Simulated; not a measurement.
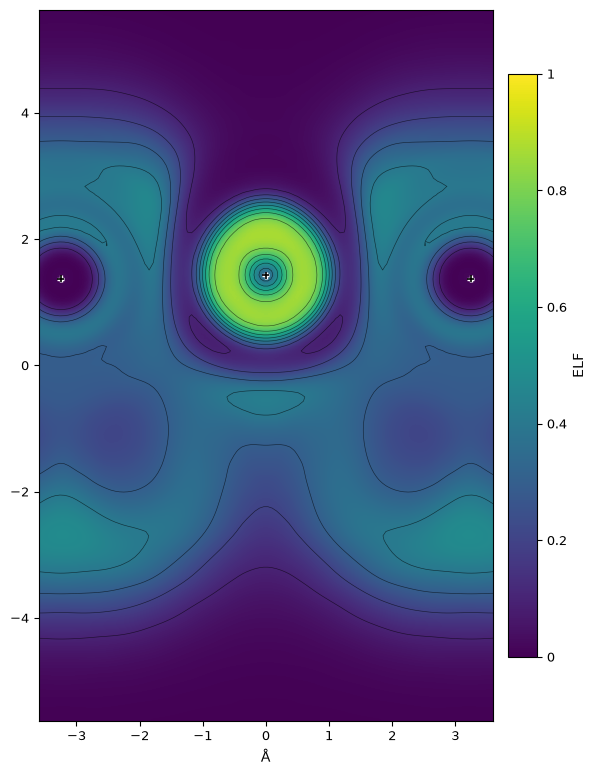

The ELF on a plane through atoms (crosses mark nuclei in the plane).

Method: DFT PBE+D3(BJ), scalar-relativistic, plane waves, PAW.

Candidates:
A. SnI2 (slab), a = 4.47 Å, b = 4.47 Å, c = 25.02 Å, α = 90.00°, β = 90.00°, γ = 120.00°. 
B. YTl (slab), a = 3.75 Å, b = 5.30 Å, c = 16.65 Å, α = 90.00°, β = 90.00°, γ = 90.00°. 

Q: Which system is this?

A: Candidate B: YTl on the (110) plane of the calculation cell, a cut from vacuum to vacuum, which holds Y and Tl. Y–Tl (3.25 Å): the ELF is about 0.30 at the midpoint and 0.15 at its lowest between the atoms (no shared electron pair shows on this line).

Timing: of two timed runs behind this, the shorter took 92 s of wall time and the longer 3.6 min, on one thread of Intel Xeon at 2.5 GHz (Skylake/Cascade Lake). Shared hosts; development build.
